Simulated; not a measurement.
# Two runs on PtSe$_{2}$

System: PtSe$_{2}$ (P-3m1, 3 atoms in the cell).
Method of run A: DFT, r2SCAN, paw_fr, spin-orbit coupling.

The structure derives from an entry of the Crystallography Open Database. Text and figures count atoms from 1; the logs count them from 0 in places.

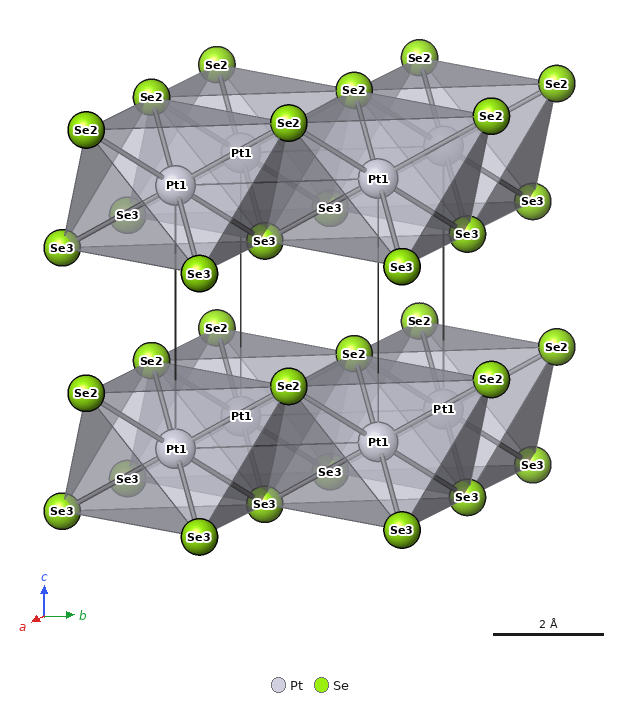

Figure 1. The input geometry (polyhedral view of the cell of the calculation, seen slightly off an axis; polyhedra are completed across the faces of the cell; atoms are numbered from 1 in the order of the input). An atom can appear more than once, as a periodic image.

## The input, run A
```yaml
crystal:
  lattice:
    - [3.76203534073, 0.0, 0.0]
    - [-1.88101767037, 3.25801817501, 0.0]
    - [0.0, 0.0, 4.8581769163]
  atoms:
    - { symbol: Pt, position: [0.0, 0.0, 0.0] }
    - { symbol: Se, position: [0.333333333333, 0.666666666667, 0.260737998107] }
    - { symbol: Se, position: [0.666666666667, 0.333333333333, 0.739262001893] }
kpoints:
  mp_grid: { grid: [10, 10, 6] }
scf:
  occupations: { method: fermi_dirac, width: 0.1 }
hamiltonian:
  xc: r2scan
  pseudopotentials: { kind: paw_fr }
magnetization:
  noncollinear: true
  spin_orbit: true
output:
  forces: true
  stress: true
  eigenvalues: true
  eigenstates:
    nscf_kmesh: { grid: [12, 12, 8] }
    de_dk: true
    e_range: [-14, 14]
checkpoint:
  write: ck
  write_wavefunctions: false
```

Command:
```bash
dft run input.yaml --threads 2 --pin off --max-ram 6144MiB --backend cpu --events-out ev --progress --plain --runs-dir out
```

Hardware: 2 threads of AMD EPYC (Zen 5), 32 GiB of memory available, shared host.

## Output, shortened to warnings, some set-up lines, iterations and results (run A)
```
Basis set: ecut = 500 eV, 1529 PW (Γ), exchange–correlation on 120×120×144 points (64 copies of the dense FFT grid, shifted against one another)
Symmetry: 12 space group operations + 12 with time reversal
k-points: 72 of 600
Initial density: superposition of atomic densities (chi_scale 0.1, normalization cell, long waves kept (reshape's long-wave potential 0.01 eV rms))
[...]
SCF iter   1: F=—  HF=-23462.755790 eV  |F-HF|=—  |Δ(HF+E_count)|=         —  Δρ=4.80e-2  dr2=5.24e-1  dr2_τ=1.23e-2  dr2_m=0.00e0 (ungated)  ethr=1.04e-3  |M|=0.00e0 …
SCF iter   2: F=—  HF=-23462.838316 eV  |F-HF|=—  |Δ(HF+E_count)|=   8.25e-2  Δρ=3.59e-2  dr2=2.98e-1  dr2_τ=5.05e-3  dr2_m=0.00e0 (ungated)  ethr=1.04e-3  |M|=0.00e0 …
SCF iter   3: F=—  HF=-23462.869207 eV  |F-HF|=—  |Δ(HF+E_count)|=   3.09e-2  Δρ=5.69e-3  dr2=2.68e-2  dr2_τ=4.11e-4  dr2_m=0.00e0 (ungated)  ethr=5.96e-4  |M|=0.00e0 …
SCF iter   4: F=—  HF=-23462.869455 eV  |F-HF|=—  |Δ(HF+E_count)|=   2.47e-4  Δρ=1.74e-3  dr2=3.79e-3  dr2_τ=2.99e-5  dr2_m=0.00e0 (ungated)  ethr=5.36e-5  |M|=0.00e0 …
SCF iter   5: F=—  HF=-23462.869455 eV  |F-HF|=—  |Δ(HF+E_count)|=   1.71e-7  Δρ=8.62e-4  dr2=8.74e-4  dr2_τ=4.48e-6  dr2_m=0.00e0 (ungated)  ethr=7.58e-6  |M|=0.00e0 …
SCF iter   6: F=—  HF=-23462.869465 eV  |F-HF|=—  |Δ(HF+E_count)|=   1.05e-5  Δρ=3.57e-4  dr2=1.36e-4  dr2_τ=1.43e-6  dr2_m=0.00e0 (ungated)  ethr=1.75e-6  |M|=0.00e0 …
SCF iter   7: F=—  HF=-23462.869461 eV  |F-HF|=—  |Δ(HF+E_count)|=   3.69e-6  Δρ=1.48e-4  dr2=1.18e-5  dr2_τ=2.30e-7  dr2_m=0.00e0 (ungated)  ethr=2.71e-7  |M|=0.00e0 …
SCF iter   8: F=—  HF=-23462.869461 eV  |F-HF|=—  |Δ(HF+E_count)|=   7.22e-7  Δρ=2.82e-5  dr2=8.19e-7  dr2_τ=3.94e-9  dr2_m=0.00e0 (ungated)  ethr=2.35e-8  |M|=0.00e0 …
SCF iter   9: F=—  HF=-23462.869460 eV  |F-HF|=—  |Δ(HF+E_count)|=   6.94e-7  Δρ=8.55e-6  dr2=7.87e-8  dr2_τ=5.16e-10  dr2_m=0.00e0 (ungated)  ethr=1.64e-9  |M|=0.00e0 …
SCF iter  10: F=—  HF=-23462.869460 eV  |F-HF|=—  |Δ(HF+E_count)|=   7.05e-9  Δρ=2.32e-6  dr2=3.68e-9  dr2_τ=1.87e-11  dr2_m=0.00e0 (ungated)  ethr=1.57e-10  |M|=0.00e0 …
SCF iter  11: F=—  HF=-23462.869460 eV  |F-HF|=—  |Δ(HF+E_count)|=   2.01e-9  Δρ=5.24e-7  dr2=1.50e-10  dr2_τ=9.35e-13  dr2_m=0.00e0 (ungated)  ethr=7.37e-12  |M|=0.00e0 …
SCF iter  12: F=—  HF=-23462.869460 eV  |F-HF|=—  |Δ(HF+E_count)|=  1.24e-10  Δρ=1.65e-7  dr2=1.35e-11  dr2_τ=8.28e-14  dr2_m=0.00e0 (ungated)  ethr=1.00e-12  |M|=0.00e0 …
SCF iter  13: F=-23462.869460 eV  HF=-23462.869460 eV  |F-HF|=3.64e-12  |Δ(HF+E_count)|=  1.09e-11  Δρ=3.42e-8  dr2=8.58e-13  dr2_τ=4.87e-15  dr2_m=0.00e0 (ungated)  …
SCF 1 converged in 13 iterations: F = -23462.869460 eV  dr2 = 8.58e-13
NSCF: frozen V_eff on 131 k-points
SCF converged after 13 iterations
Magnetization: |M| = 0.0000 μB,  M = (+0.0000, +0.0000, +0.0000) μB
Absolute magnetization: 0.0000 μB (∫|m|)
  site 0: m = (+0.0000, +0.0000, +0.0000) μB, |m| = 0.0000 μB  (R = 1.04 Å)
  site 1: m = (+0.0000, +0.0000, +0.0000) μB, |m| = 0.0000 μB  (R = 1.04 Å)
  site 2: m = (+0.0000, +0.0000, +0.0000) μB, |m| = 0.0000 μB  (R = 1.04 Å)
Free energy (F): -23462.869460 eV
Harris-Foulkes:  -23462.869460 eV  (|F-HF|=3.64e-12)
Internal energy: -23462.849983 eV  (E = F + TS)
E sigma→0 (E₀):  -23462.859721 eV
Entropy (-TS):   -0.019477 eV (-6.492 meV/atom)
Fermi energy:    13.524109 eV
--- Per-component energies (eV) ---
  E_band       = -991.741077
  E_kinetic    = 875.148909
  E_local      = -6535.132618  (includes V_loc(G=0)·N_el)
  E_nonlocal   = -998.898602
  E_hartree    = 3033.743852
  E_xc         = -447.531895
  E_vxc        = -550.500004  (∫ρ·V_xc dr)
  E_paw        = -13291.925537  (= ΣΔE_a)
  E_vpaw       = 118.118552  (= ΣTr[D̂ρ^β])
  E_aug_tail   = -0.000283  (compensation charges beyond the density's cutoff)
  E_vtau       = 32.035295  (kinetic-family band-sum trace: ∫τ·v_τ [+ j·A + Jᵃ·Aᵃ] dr)
  E_ewald      = -6094.509842
  E_core_change = -3.743966  (= ΣΔE_core)
  E_smearing   = -0.019477  (= −TS)
  E_closure    = -0.000000  (closes the sum)
  Σ components = -23462.869460   (vs F -23462.869460, Δ=0.00e0)
--- Forces (eV/Å), atoms counted from 1 ---
  atom   1  Pt     0.00000000    -0.00000000     0.00000000
  atom   2  Se     0.00000000    -0.00000000     0.00133429
  atom   3  Se    -0.00000000     0.00000000    -0.00133429
  max |Σ_I F_I| component: 1.16e-18 eV/Å
--- Stress (GPa, compression-positive) ---
        2.353043       0.000000       0.000000
        0.000000       2.353043       0.000000
        0.000000       0.000000       4.137450
  P = ⅓ Tr σ = 2.9478 GPa (29.478 kbar)
--- Fermi surface from the table of eigenstates, both spin states counted (twice the sheets' area in a run without spin) ---
  How far the three rows differ hints at the mesh's error and does not bound it.
  reading                E - E_F (eV)   area (Å⁻²)  resistivity times mean free path along x, y, z (Ω·m²), under one mean free path over the surface
  by tetrahedra                0.1438        3.842  8.5436e-15  8.5436e-15  6.9961e-15
  by the states' slopes        0.0281        8.480  3.3822e-15  3.3822e-15  4.1520e-15
  on every second point        0.1678        0.727  4.1410e-14  4.1410e-14  4.3320e-14
```

Run B used a changed input.

## The two runs side by side

| quantity | run A | run B |
| --- | --- | --- |
| outcome | converged | converged |
| free energy per atom (eV) | −7820.9565 | −7755.9104 |
| energy per atom, smearing taken to zero (eV) | −7820.9532 | −7755.9063 |
| net moment of the cell (μB) | 0.00 | 0.00 |
| absolute moment of the cell (μB) | 0.00 | 0.00 |
| pressure (GPa) | 2.95 | 0.06 |
| largest force (eV/Å) | 0.001 | 0.008 |
| irreducible k-points | 72 | 72 |
| plane waves at Γ | 1529 | 1169 |
| wall time (shared host) | 58 s | 28 s |

What was changed in the input?

The change (lines with − go, lines with + come):
```diff
-  xc: r2scan
+  xc: pbesol
```

The total energies belong to different methods, so their difference says nothing on which is more stable or more accurate. The pressure goes from 2.95 to 0.06 GPa. The functional changes from r2SCAN to PBEsol. The default cutoff goes from 500 to 420 eV with the change. The plane waves at Γ go from 1529 to 1169. On the same kind of shared host run B took about 0.48 times as long.

## Output, shortened to warnings, some set-up lines, iterations and results (run B)
```
Basis set: ecut = 420 eV, 1169 PW (Γ), exchange–correlation on 54×54×72 points (8 copies of the dense FFT grid, shifted against one another)
Symmetry: 12 space group operations + 12 with time reversal
k-points: 72 of 600
Initial density: superposition of atomic densities (chi_scale 0.1, normalization cell, long waves kept (reshape's long-wave potential 0.01 eV rms))
[...]
SCF iter   1: F=—  HF=-23267.939760 eV  |F-HF|=—  |Δ(HF+E_count)|=         —  Δρ=5.23e-2  dr2=7.81e-1  dr2_m=0.00e0 (ungated)  ethr=3.10e-3  |M|=0.00e0 ∫|m|=0.00e0 μB  …
SCF iter   2: F=—  HF=-23267.833305 eV  |F-HF|=—  |Δ(HF+E_count)|=   1.06e-1  Δρ=3.60e-2  dr2=3.65e-1  dr2_m=0.00e0 (ungated)  ethr=1.56e-3  |M|=0.00e0 ∫|m|=0.00e0 μB  …
SCF iter   3: F=—  HF=-23267.743952 eV  |F-HF|=—  |Δ(HF+E_count)|=   8.94e-2  Δρ=9.23e-3  dr2=4.81e-2  dr2_m=0.00e0 (ungated)  ethr=7.31e-4  |M|=0.00e0 ∫|m|=0.00e0 μB  …
SCF iter   4: F=—  HF=-23267.732153 eV  |F-HF|=—  |Δ(HF+E_count)|=   1.18e-2  Δρ=1.69e-3  dr2=4.18e-3  dr2_m=0.00e0 (ungated)  ethr=9.61e-5  |M|=0.00e0 ∫|m|=0.00e0 μB  …
SCF iter   5: F=—  HF=-23267.731410 eV  |F-HF|=—  |Δ(HF+E_count)|=   7.43e-4  Δρ=9.78e-4  dr2=1.10e-3  dr2_m=0.00e0 (ungated)  ethr=8.37e-6  |M|=0.00e0 ∫|m|=0.00e0 μB  …
SCF iter   6: F=—  HF=-23267.731258 eV  |F-HF|=—  |Δ(HF+E_count)|=   1.51e-4  Δρ=3.77e-4  dr2=1.09e-4  dr2_m=0.00e0 (ungated)  ethr=2.21e-6  |M|=0.00e0 ∫|m|=0.00e0 μB  …
SCF iter   7: F=—  HF=-23267.731244 eV  |F-HF|=—  |Δ(HF+E_count)|=   1.39e-5  Δρ=1.06e-4  dr2=1.00e-5  dr2_m=0.00e0 (ungated)  ethr=2.17e-7  |M|=0.00e0 ∫|m|=0.00e0 μB  …
SCF iter   8: F=—  HF=-23267.731246 eV  |F-HF|=—  |Δ(HF+E_count)|=   1.77e-6  Δρ=2.86e-5  dr2=8.45e-7  dr2_m=0.00e0 (ungated)  ethr=2.01e-8  |M|=0.00e0 ∫|m|=0.00e0 μB  …
SCF iter   9: F=—  HF=-23267.731245 eV  |F-HF|=—  |Δ(HF+E_count)|=   8.09e-7  Δρ=8.70e-6  dr2=7.61e-8  dr2_m=0.00e0 (ungated)  ethr=1.69e-9  |M|=0.00e0 ∫|m|=0.00e0 μB  …
SCF iter  10: F=—  HF=-23267.731245 eV  |F-HF|=—  |Δ(HF+E_count)|=   2.72e-8  Δρ=2.46e-6  dr2=3.71e-9  dr2_m=0.00e0 (ungated)  ethr=1.52e-10  |M|=0.00e0 ∫|m|=0.00e0 μB  …
SCF iter  11: F=—  HF=-23267.731245 eV  |F-HF|=—  |Δ(HF+E_count)|=   2.04e-9  Δρ=7.10e-7  dr2=2.80e-10  dr2_m=0.00e0 (ungated)  ethr=7.43e-12  |M|=0.00e0 ∫|m|=0.00e0 μB  …
SCF iter  12: F=—  HF=-23267.731245 eV  |F-HF|=—  |Δ(HF+E_count)|=  8.73e-11  Δρ=2.07e-7  dr2=2.38e-11  dr2_m=0.00e0 (ungated)  ethr=1.00e-12  |M|=0.00e0 ∫|m|=0.00e0 μB  …
SCF iter  13: F=-23267.731245 eV  HF=-23267.731245 eV  |F-HF|=3.64e-12  |Δ(HF+E_count)|=    0.00e0  Δρ=4.98e-8  dr2=1.91e-12  dr2_m=0.00e0 (ungated)  ethr=1.00e-12  …
SCF 1 converged in 13 iterations: F = -23267.731245 eV  dr2 = 1.91e-12
NSCF: frozen V_eff on 131 k-points
SCF converged after 13 iterations
Magnetization: |M| = 0.0000 μB,  M = (+0.0000, +0.0000, +0.0000) μB
Absolute magnetization: 0.0000 μB (∫|m|)
  site 0: m = (+0.0000, +0.0000, +0.0000) μB, |m| = 0.0000 μB  (R = 1.04 Å)
  site 1: m = (+0.0000, +0.0000, +0.0000) μB, |m| = 0.0000 μB  (R = 1.04 Å)
  site 2: m = (+0.0000, +0.0000, +0.0000) μB, |m| = 0.0000 μB  (R = 1.04 Å)
Free energy (F): -23267.731245 eV
Harris-Foulkes:  -23267.731245 eV  (|F-HF|=3.64e-12)
Internal energy: -23267.706680 eV  (E = F + TS)
E sigma→0 (E₀):  -23267.718963 eV
Entropy (-TS):   -0.024565 eV (-8.188 meV/atom)
Fermi energy:    13.499828 eV
--- Per-component energies (eV) ---
  E_band       = -952.749197
  E_kinetic    = 874.432301
  E_local      = -6539.178446  (includes V_loc(G=0)·N_el)
  E_nonlocal   = -991.845068
  E_hartree    = 3028.750597
  E_xc         = -467.486616
  E_vxc        = -499.355462  (∫ρ·V_xc dr)
  E_paw        = -13080.185161  (= ΣΔE_a)
  E_vpaw       = 145.697301  (= ΣTr[D̂ρ^β])
  E_aug_tail   = -0.001069  (compensation charges beyond the density's cutoff)
  E_ewald      = -6094.509842
  E_core_change = 2.316623  (= ΣΔE_core)
  E_smearing   = -0.024565  (= −TS)
  E_closure    = -0.000000  (closes the sum)
  Σ components = -23267.731245   (vs F -23267.731245, Δ=0.00e0)
--- Forces (eV/Å), atoms counted from 1 ---
  atom   1  Pt     0.00000000     0.00000000     0.00000000
  atom   2  Se     0.00000000    -0.00000000     0.00813275
  atom   3  Se    -0.00000000     0.00000000    -0.00813275
  max |Σ_I F_I| component: 1.73e-18 eV/Å
--- Stress (GPa, compression-positive) ---
       -0.023954       0.000000       0.000000
        0.000000      -0.023954       0.000000
        0.000000       0.000000       0.224870
  P = ⅓ Tr σ = 0.0590 GPa (0.590 kbar)
--- Fermi surface from the table of eigenstates, both spin states counted (twice the sheets' area in a run without spin) ---
  How far the three rows differ hints at the mesh's error and does not bound it.
  reading                E - E_F (eV)   area (Å⁻²)  resistivity times mean free path along x, y, z (Ω·m²), under one mean free path over the surface
  by tetrahedra                0.1229        6.547  4.8722e-15  4.8722e-15  4.3114e-15
  by the states' slopes        0.0163       11.841  2.4047e-15  2.4047e-15  3.0279e-15
  on every second point        0.1587        2.157  1.4973e-14  1.4973e-14  1.2801e-14
```
